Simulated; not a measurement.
Fe$_{3}$Co

Input file:

```
crystal:
  lattice:
    - [3.9698203027, 0.0, 0.0]
    - [0.0, 3.9698203027, 0.0]
    - [0.0, 0.0, 2.7857692773]
  atoms:
    - { symbol: Fe, position: [0.5, 0.5, 0.0], spin: 2.49 }
    - { symbol: Fe, position: [0.5, 0.0, 0.5], spin: 2.8 }
    - { symbol: Fe, position: [0.0, 0.5, 0.5], spin: 2.8 }
    - { symbol: Co, position: [0.0, 0.0, 0.0], spin: 1.97 }
basis:
  ecutwfc: 420
kpoints:
  mp_grid: { grid: [10, 10, 16] }
hamiltonian:
  xc: pbesol
scf:
  occupations: { method: gaussian, width: 0.1 }
output:
  forces: true
  stress: true
  eigenvalues: true
  populations: true
  write_density: true
  write_potential: true
  elf: true
  volumetric_format: npy
magnetization:
  spin_polarized: true
relax:
  adjacent_minimum: "off"
  f_tol: 0.005
  max_steps: 80
  cell: { stress_tol: 0.05 }
```

Command:

```sh
dft run input.yaml --threads 2 --pin off --max-ram 5120MiB --backend cpu --events-out ev --progress --plain --runs-dir out
```

Below, planes, directions and counts refer to the conventional cell (a = 3.97 Å, b = 3.97 Å, c = 2.79 Å, α = 90.00°, β = 90.00°, γ = 90.00°).

The fields are those of the run's last geometry, not of the input's.

Space group P4/mmm; a cell that goes back to a database of computed crystals (as listed there, or changed since), not necessarily the ambient phase; spin-polarised.

All numbers below come from an electronic-structure code, DFT PBEsol, scalar-relativistic, plane waves, PAW.

### Predict the valence pseudo-density, electron localisation function and spin density between the atoms.

Fe–Fe (2.43 Å): ρ is about 0.38 e/Å³ halfway; the ELF is about 0.25 at the midpoint (no localised pair shows between them).
Fe–Co (2.43 Å): the density is about 0.37 e/Å³ at the midpoint; the ELF is about 0.25 at the midpoint; no localised pair shows between them.
The largest spin moments sit on Fe: +2.5 μB (×2) and +2.3 μB; Co: +1.8 μB in one cell of 4 atoms: parallel main moments (a ferromagnetic arrangement) in this solution. The cell of the calculation (4 atoms) carries 9.0 μB of net spin moment.

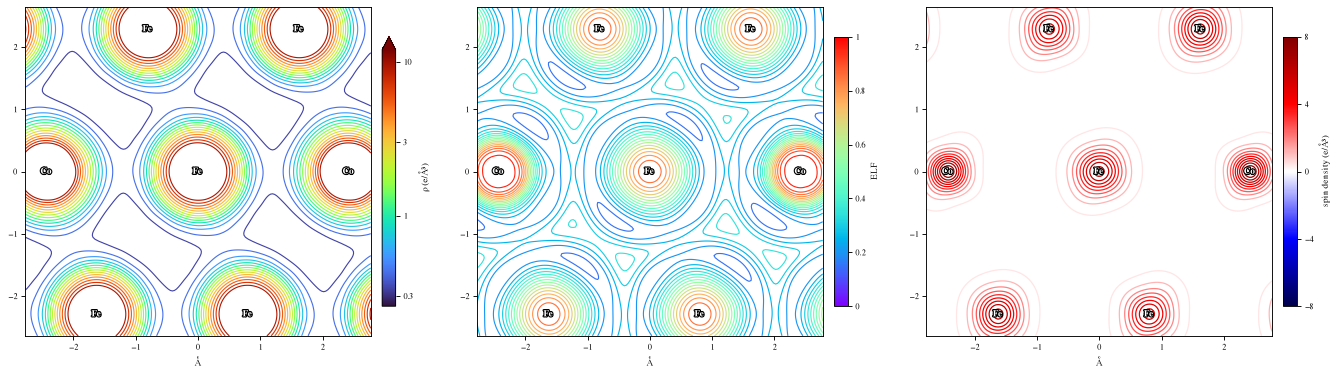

Computed valence pseudo-density, electron localisation function and spin density on the (111) plane of the conventional cell, in this order. 

In a PAW calculation such maps are meaningful between the atoms, not at the nuclei.
